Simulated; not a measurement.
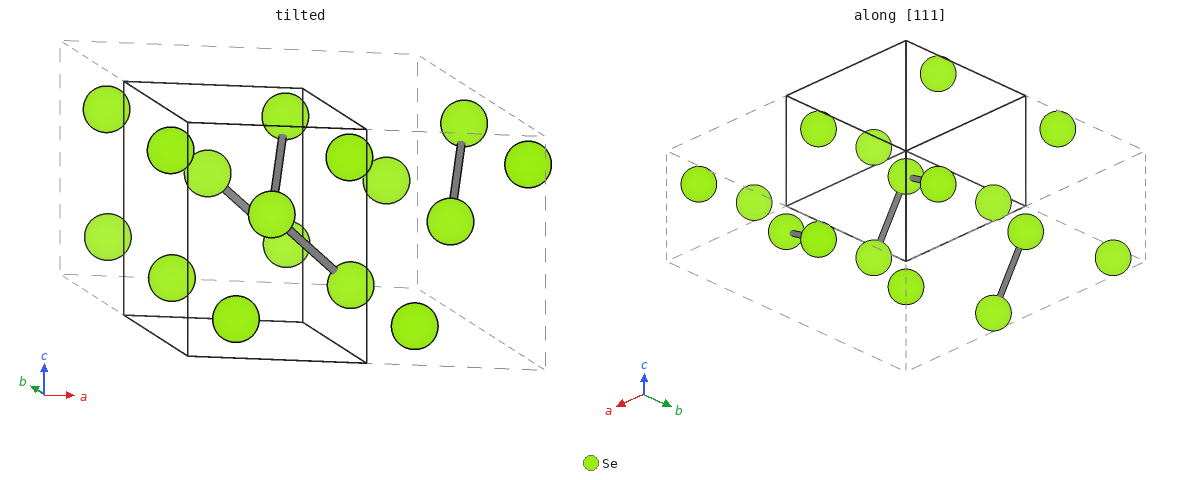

This ball-and-stick model is shown slightly off an axis and along [111]. The structure is repeated 2×2×1 times; solid lines mark one conventional unit cell. Cell: a = 4.008 Å, b = 4.008 Å, c = 5.331 Å, α = 90.00°, β = 90.00°, γ = 120.00°.

Describe the arrangement of the atoms.

The element is selenium. The lattice is primitive hexagonal and the space group P3_221 (No. 154). The cell holds three atoms. Se bonds to two Se in a bent arrangement at about 2.6 Å. The bonds build Se chains along [001].

The structure comes from a structure as deposited in the Crystallography Open Database, with elements exchanged, so it need not be a known form of the compound. The cell was then strained or its atoms displaced on purpose. It was run through an electronic-structure code as a DFT input.

At this level of theory the cell isn't at rest (stretched, at -5 GPa and force components up to 0.7 eV/Å), so its distances can differ from those at equilibrium, the more so the softer the solid.

The PBEsol single point behind this (3 atoms in its input) took 18 s on one thread (processor not recorded). The program was a development build.
